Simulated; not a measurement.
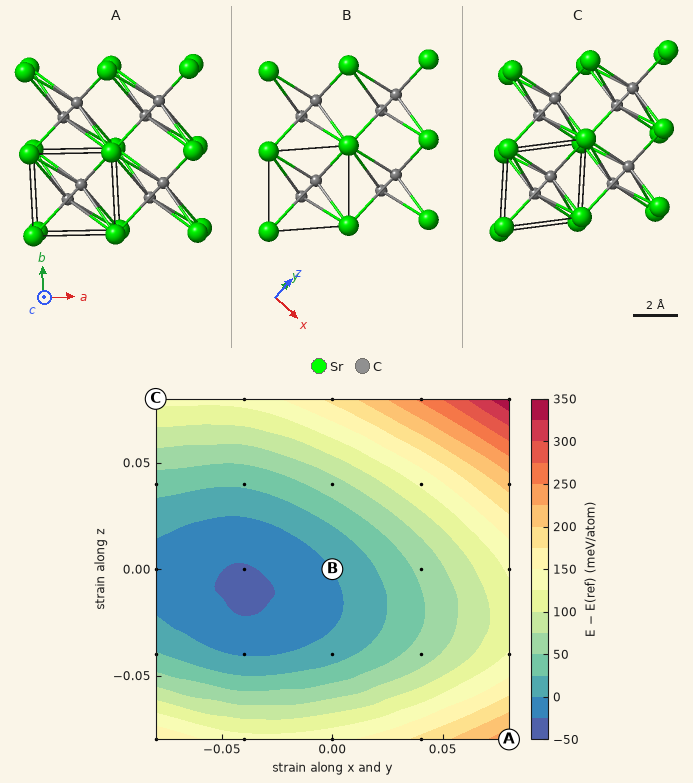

Energy scan for solid SrC2 (R-3m), in which the cell is strained equally along x and y and separately along z, with the atoms kept at their fractional coordinates. x, y and z are the Cartesian axes of the input. The map is interpolated between the computed points (dots). The lettered frames are marked on it. The picture is a ball-and-stick view of the cell of the calculation, repeated 2 × 2 × 1 with one cell outlined, seen along the c axis.

Computed with DFT LDA, scalar-relativistic, plane waves, PAW. (plane-wave cutoff 420 eV; k-point mesh 9 × 9 × 9; occupations gaussian; smearing width 0.05 eV; no spin polarisation). Energies (free energies at the smearing named) are counted from the cell as listed in its source, which wasn't relaxed.

Question: Describe the energy landscape.

Answer: In pairs of (strain along x and y; strain along z): the lowest computed point lies at (−0.040, 0.000) (−26 meV/atom), the highest at (0.080, 0.080) (343 meV/atom). The valley is tilted: raising the in-plane strain is made harder by raising the strain along z. Over the ranges scanned the energy rises more along the second axis, the strain along z. The pressure runs from −16.8 GPa at (0.080, 0.080) to 26.9 GPa at (−0.080, −0.080). The frames lie at A (0.080, −0.080): 239 meV/atom, B (0.000, 0.000): 0 meV/atom, C (−0.080, 0.080): 133 meV/atom.

Time and hardware: 25 of the runs behind this (LDA single point; inputs of 3 atoms) took 2.8 to 4.7 s of wall time each (median 3.9 s), on one thread (processor not recorded). Launch command: `dft run input.yaml --threads 1 --pin off --max-ram 1228MiB --backend cpu --events-out ev --progress --plain --runs-dir out`. The program was a development build.
